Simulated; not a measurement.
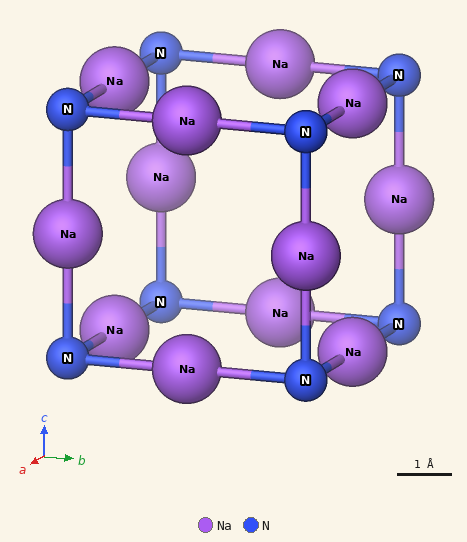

*The structure (ball-and-stick view of the cell of the calculation, seen slightly off an axis).*

Near neighbours in the crystal (not all of them lie inside the picture): Na has 2 N at 2.37 Å; N has 6 Na at 2.37 Å.

Na$_{3}$N: single-point calculation

The run: single-point calculation of Na$_{3}$N (4 atoms in the cell). Method and program: DFT LDA+D3(BJ)+U, scalar-relativistic, plane waves, PAW, Ueff = 5.1 eV on N p, no spin polarisation.

The structure derives from a Materials Project entry. It belongs to a series of runs on one base structure; here: input drawn at random.

The input
```yaml
crystal:
  lattice:
    - [4.745958, 0.0, 0.0]
    - [0.0, 4.745958, 0.0]
    - [0.0, 0.0, 4.745958]
  atoms:
    - { symbol: Na, position: [0.5, 0.0, 0.0] }
    - { symbol: Na, position: [0.0, 0.0, 0.5] }
    - { symbol: Na, position: [0.0, 0.5, 0.0] }
    - { symbol: "N", position: [0.0, 0.0, 0.0] }
basis:
  ecutwfc: 420
kpoints:
  mp_grid: { grid: [4, 4, 4] }
hamiltonian:
  xc: pw92
  hubbard: { sites: [{ species: "N", l: p, u_eff: 5.1 }] }
  dispersion: d3bj
scf:
  occupations: { method: gaussian, width: 0.1 }
output:
  forces: true
  stress: true
  eigenvalues: true
```

Machine: 1 thread of an x86-64 CPU, shared host.

Run as:
```bash
dft run input.yaml --threads 1 --pin off --max-ram 1331MiB --backend cpu --events-out ev --progress --plain --runs-dir out
```

Log
```
Warning: the engine holds no damping parameters fitted to this dispersion correction and functional, so the run takes those fitted to pbe (hamiltonian.dispersion, under Limitations)
Na: projections on atomic orbitals take those of the free atom [He] 2s2 2p6 3s1, of charge +0.00 (hamiltonian.pseudopotentials.projection_atoms); the dataset's partial waves leave at most 1.8e-8 of an orbital's norm unspanned inside its sphere
N: projections on atomic orbitals take those of the free atom [He] 2s2 2p3, of charge +0.00 (hamiltonian.pseudopotentials.projection_atoms); the dataset's partial waves leave at most 9.3e-9 of an orbital's norm unspanned inside its sphere
Engine: dft, x86_64-unknown-linux-gnu
Pseudopotentials: kind: paw
Pseudopotential: Na, paw, valence charge 9, recommended cutoff 420 eV (normal), Na.paw
Pseudopotential: N, paw, valence charge 5, recommended cutoff 420 eV (normal), N.paw
Functional definition: SPW92
  exchange = slater_x
  correlation = pw_c
Crystal: 4 atoms, lattice volume = 106.899 Å³
Basis set: ecut = 420 eV, 2103 PW (Γ)
Bands: 20, of which v1, the nominal top of the filled ones, is band 16 counted from 1 (15 counted from 0)
Symmetry: 48 space group operations
Space group: Pm-3m (ITA 221), of the structure as read, at distance tolerance 4.7e-5 Å
k-points: 10 of 64
Non-local potential: Na, projectors of the file, l = 0: 3, l = 1: 2, l = 2: 1
Non-local potential: N, projectors of the file, l = 0: 2, l = 1: 2, l = 2: 1
PAW form: soft (Blöchl's): semilocal exchange-correlation on the pseudo side does not see the compensation charge
PAW frozen core: Na, regenerated for the run's functional, and the local potential with it (the file was generated under x = pbe(κ = 0.804, μ = 0.2195149727645171), c = pbe(β = 0.06672455060314922))
PAW frozen core: N, regenerated for the run's functional, and the local potential with it (the file was generated under x = pbe(κ = 0.804, μ = 0.2195149727645171), c = pbe(β = 0.06672455060314922))
PAW one-centre angular grid: Na, 110 points (default); XC on 64 Gauss nodes
PAW one-centre angular grid: N, 110 points (default); XC on 64 Gauss nodes
Initial density: superposition of atomic densities (chi_scale 0.1, normalization cell, long waves of neutral atoms under a Hubbard term (reshape's long-wave potential 0.03 eV rms, cloud 2.37 Å wide))
Initial wavefunctions: pseudopotential atomic-orbital guess
Functional: x = slater, c = lda
SCF iter   1: F=—  HF=-4770.385013 eV  |F-HF|=—  |Δ(HF+E_count)|=         —  Δρ=3.21e-2  dr2=2.35e0  ethr=3.10e-3  ⟨swp⟩=5.2  Hψ=795  notcnv=0
preconditioner: auto → Resta (q_TF=auto, 2.231 Å⁻¹)  ε∞=4.4  [insulator: Δε(μ)=0.226 eV  Ē_g=4.795 eV  σ=0.100 eV  W_gap=0.82  n_scr=18 (ndim 8)  ℏωp=8.8 eV  f_vac=0.021  D(μ)=0.31/eV (n_scr^D=0)  ε∞_Penn≈4.4]
SCF iter   2: F=—  HF=-4770.844040 eV  |F-HF|=—  |Δ(HF+E_count)|=   4.59e-1  Δρ=1.88e-2  dr2=1.28e0  ethr=3.10e-3  ⟨swp⟩=2.4  Hψ=353  notcnv=0
SCF iter   3: F=—  HF=-4770.748100 eV  |F-HF|=—  |Δ(HF+E_count)|=   9.59e-2  Δρ=1.94e-2  dr2=5.04e-1  ethr=3.10e-3  ⟨swp⟩=2.0  Hψ=277  notcnv=0
SCF iter   4: F=—  HF=-4770.710187 eV  |F-HF|=—  |Δ(HF+E_count)|=   3.79e-2  Δρ=6.76e-3  dr2=1.33e-1  ethr=1.58e-3  ⟨swp⟩=2.0  Hψ=291  notcnv=0
SCF iter   5: F=—  HF=-4770.694904 eV  |F-HF|=—  |Δ(HF+E_count)|=   1.53e-2  Δρ=2.40e-3  dr2=1.14e-2  ethr=4.15e-4  ⟨swp⟩=1.6  Hψ=244  notcnv=0
SCF iter   6: F=—  HF=-4770.694347 eV  |F-HF|=—  |Δ(HF+E_count)|=   5.57e-4  Δρ=9.82e-4  dr2=3.50e-3  ethr=3.57e-5  ⟨swp⟩=1.5  Hψ=240  notcnv=0
SCF iter   7: F=—  HF=-4770.694507 eV  |F-HF|=—  |Δ(HF+E_count)|=   1.60e-4  Δρ=2.13e-4  dr2=1.56e-4  ethr=1.09e-5  ⟨swp⟩=1.5  Hψ=211  notcnv=0
SCF iter   8: F=—  HF=-4770.694586 eV  |F-HF|=—  |Δ(HF+E_count)|=   7.90e-5  Δρ=3.41e-5  dr2=2.26e-6  ethr=4.88e-7  ⟨swp⟩=2.0  Hψ=225  notcnv=0
SCF iter   9: F=—  HF=-4770.694588 eV  |F-HF|=—  |Δ(HF+E_count)|=   1.58e-6  Δρ=4.36e-6  dr2=3.19e-8  ethr=3.13e-10  ⟨swp⟩=4.4  Hψ=944  notcnv=0
SCF iter  10: F=-4770.694588 eV  HF=-4770.694588 eV  |F-HF|=5.66e-10  |Δ(HF+E_count)|=   9.29e-8  Δρ=8.33e-7  dr2=1.17e-9  ethr=9.97e-11  ⟨swp⟩=2.0  Hψ=618  notcnv=0
SCF 1 converged in 10 iterations: F = -4770.694588 eV  dr2 = 1.17e-9
  greatest PAW one-centre occupation: 0.999 electrons in one spin orbital (limit 2), on the Na atom at site 2 (counted from 0), in its partial waves of l = 0
```

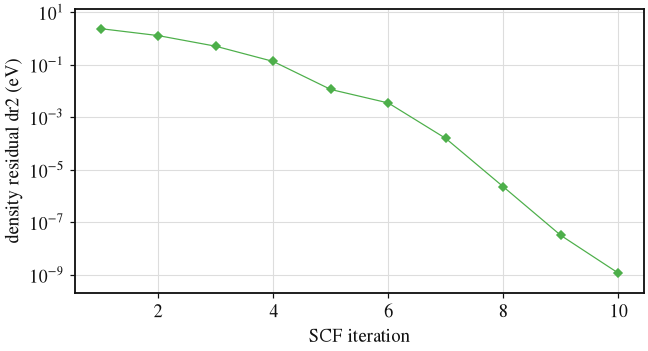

*Convergence of the self-consistent field: density residual dr2 against the SCF iteration.*

The residual falls at every step.

```
SCF converged after 10 iterations
Free energy (F): -4770.694588 eV
Harris-Foulkes:  -4770.694588 eV  (|F-HF|=5.66e-10)
Internal energy: -4770.689737 eV  (E = F + TS)
E sigma→0 (E₀):  -4770.692162 eV
Entropy (-TS):   -0.004850 eV (-1.213 meV/atom)
Fermi energy:    0.804714 eV
--- Per-component energies (eV) ---
  E_band       = -703.286307
  E_kinetic    = 488.746884
  E_local      = -4807.118098  (includes V_loc(G=0)·N_el)
  E_nonlocal   = 397.550213
  E_hartree    = 1793.490767
  E_xc         = -172.555172
  E_vxc        = -223.144435  (∫ρ·V_xc dr)
  E_hubbard    = 2.613428  (on-site DFT+U / exact-exchange correction)
  E_vhub       = -6.728568  (the Hubbard potential's part of the band-sum identity)
  E_paw        = -851.003578  (= ΣΔE_a)
  E_vpaw       = -139.572784  (= ΣTr[D̂ρ^β])
  E_aug_tail   = 0.000160  (compensation charges beyond the density's cutoff)
  E_ewald      = -1622.330286
  E_disp       = -0.586769  (pairwise vdW)
  E_core_change = 0.502714  (= ΣΔE_core)
  E_smearing   = -0.004850  (= −TS)
  E_closure    = 0.000000  (closes the sum)
  Σ components = -4770.694588   (vs F -4770.694588, Δ=0.00e0)
--- Forces (eV/Å), atoms counted from 1 ---
  atom   1  Na    -0.00000000    -0.00000000    -0.00000000
  atom   2  Na     0.00000000    -0.00000000     0.00000000
  atom   3  Na     0.00000000    -0.00000000     0.00000000
  atom   4  N      0.00000000     0.00000000     0.00000000
  max |Σ_I F_I| component: 4.68e-29 eV/Å
--- Stress (GPa, compression-positive) ---
       -3.772195       0.000000       0.000000
       -0.000000      -3.772195       0.000000
        0.000000       0.000000      -3.772195
  P = ⅓ Tr σ = -3.7722 GPa (-37.722 kbar)
--- Band table (eV; the first three rows and the last of 10) ---
  k-point 0: bands = ["-49.2731", "-49.2637", "-49.2637", "-21.8854", "-21.8854", "-21.8854", "-21.8652", "-21.8652", "-21.8652", "-21.6172", "-21.6172", "-21.6172", "-8.5534", "0.5660", "0.5660", "0.5660", "0.5812", "6.2035", "6.2035", "7.5047"]
  k-point 1: bands = ["-49.2725", "-49.2670", "-49.2637", "-21.8828", "-21.8815", "-21.8815", "-21.8671", "-21.8671", "-21.8658", "-21.6197", "-21.6187", "-21.6187", "-8.4984", "-0.1478", "0.6081", "0.6081", "1.5309", "4.7194", "6.5591", "7.3412"]
  k-point 2: bands = ["-49.2720", "-49.2700", "-49.2637", "-21.8804", "-21.8753", "-21.8753", "-21.8714", "-21.8714", "-21.8664", "-21.6219", "-21.6202", "-21.6202", "-8.4420", "-0.4691", "0.6514", "0.6514", "2.7656", "3.0046", "7.1173", "7.1454"]
  k-point 9: bands = ["-49.2725", "-49.2725", "-49.2725", "-21.9044", "-21.9044", "-21.9044", "-21.8409", "-21.8409", "-21.8409", "-21.7081", "-21.5778", "-21.5778", "-8.2391", "0.1350", "0.1350", "0.1350", "4.0951", "4.0951", "4.0951", "4.6188"]
Occupation matrices written to [file]
```

Summary

```csv
quantity,value
outcome,converged
space group (tolerance 0.01 Å),Pm-3m (221)
electrons treated,32
free energy,−4770.6946 eV
Fermi energy,0.805 eV
gap on the k-point mesh,none (metallic)
pressure,−3.77 GPa
largest force (length of the vector),under 0.001 eV/Å
wall time,4.3 s
peak memory,0.31 GiB
```

Notes

The electronic state found may not be the lowest one. Notes on the run: the dispersion correction has no parameters fitted for this combination and takes those fitted for PBE.
